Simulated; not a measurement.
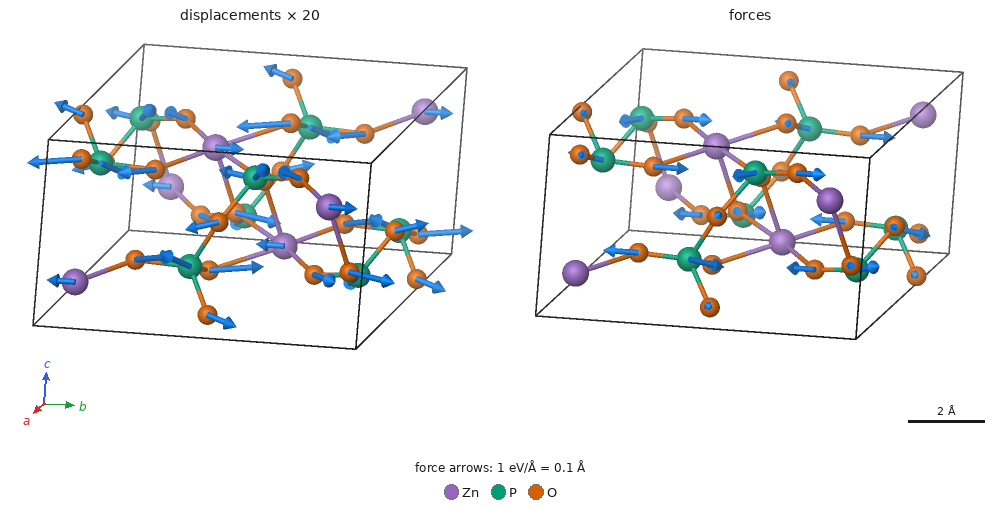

Left: a symmetric starting cell of ZnP2O6, with blue arrows for the displacements applied to it (without the part that the change of the cell carries along). Right: the displaced structure with the computed forces. Besides, the cell is strained by +0.2 % along [1 0 2], −0.8 % along b, −4.1 % along [1 0 −2] (volume −4.7 %). A ball-and-stick model of the conventional cell (2 times the calculation's cell), seen slightly off an axis. Lengths and directions refer to the drawn axes.

These are results of DFT PBEsol, scalar-relativistic, plane waves, PAW, not measurements. Set-up: plane-wave cutoff 420 eV; k-point mesh 4 × 4 × 6; occupations gaussian; smearing width 0.02 eV; no spin polarisation.

How do the forces relate to the distortion?

Atoms are displaced by up to 0.07 Å (root mean square over those that move 0.06 Å) relative to the cell. No relaxation follows. The starting cell wasn't computed here and needn't be at equilibrium, so pressure and forces aren't due to the change alone. The pressure is 20.7 GPa (not all of it need come from the change, since the unchanged cell can be under pressure at this level too). The principal stresses (compression positive) are 45.3 GPa along b, 14.9 GPa along c, 1.9 GPa along [2 0 1]. The largest forces, 11 eV/Å, act on 4 P atoms of the calculation's cell. The forces point partly back along the displacements (cosine −0.70). Near-neighbour distances before and after: O–Zn 2.223 → 2.080 Å, O–P 1.477 → 1.365 Å, O–P 1.500 → 1.568 Å, O–P 1.592 → 1.531 to 1.584 Å. The space group stays C2/c (No. 15).

Run time: the PBEsol single point behind this (18 atoms in its input) took 11 s of wall time on 4 threads of Intel Xeon Platinum 8259CL (Skylake/Cascade Lake), with a peak memory of 0.94 GiB. The command was `dft run input.yaml --threads 4 --pin off --max-ram 7168MiB --backend cpu --events-out ev --progress --plain --runs-dir out`. The host was shared, and the program was a development build.
